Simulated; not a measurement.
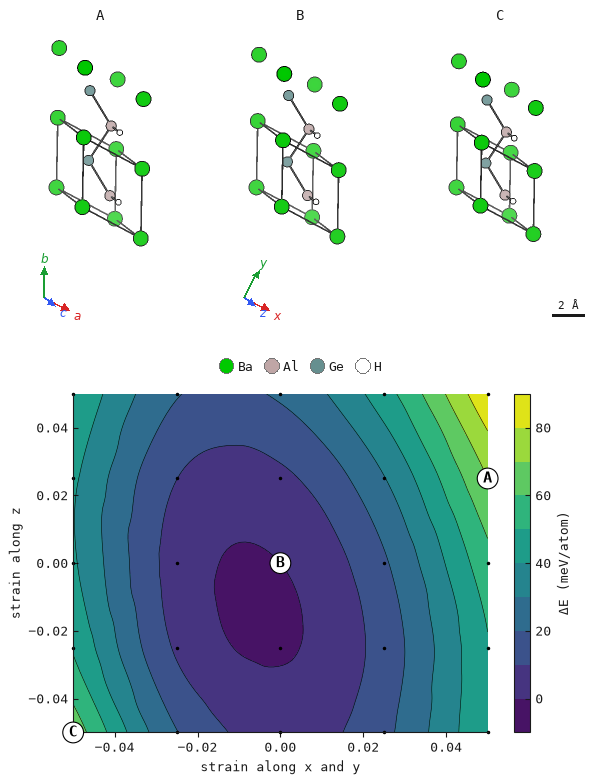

A crystal of BaAlGeH (P3m1): the cell is strained equally along x and y and separately along z, with the atoms kept at their fractional coordinates. x, y and z are the Cartesian axes of the input. The map is interpolated between the computed points (dots). The lettered frames are marked on it. The picture is a ball-and-stick view of the cell of the calculation, repeated 1 × 2 × 1 with one cell outlined, seen along the c axis, with a slight tilt.

The calculation used DFT PBEsol, scalar-relativistic, plane waves, PAW. (plane-wave cutoff 420 eV; k-point mesh 6 × 6 × 6; occupations gaussian; smearing width 0.05 eV; no spin polarisation). Energies (free energies at the smearing named) are counted from the cell as listed in its source, which wasn't relaxed.

Q: Describe the energy landscape.

A: In pairs of (strain along x and y; strain along z): the lowest computed point lies at (0.000, −0.025) (−1.0 meV/atom), the highest at (0.050, 0.050) (88.4 meV/atom). The valley is tilted: raising the in-plane strain is made harder by raising the strain along z. Over the ranges scanned the energy rises more along the first axis, the in-plane strain. The pressure runs from −6.5 GPa at (0.050, 0.050) to 9.6 GPa at (−0.050, −0.050). The frames lie at A (0.050, 0.025): 70.0 meV/atom, B (0.000, 0.000): 0.0 meV/atom, C (−0.050, −0.050): 66.2 meV/atom.

Time and hardware: 25 of the runs behind this (PBEsol single point; inputs of 4 atoms) took 2.6 to 10 s of wall time each (median 3.3 s), on one thread of Arm Neoverse V1 or Intel Xeon 6975P-C (Granite Rapids). Launch command: `dft run input.yaml --threads 1 --pin off --max-ram 2560MiB --backend cpu --events-out ev --progress --plain --runs-dir out`. The hosts were shared, and the program was a development build.
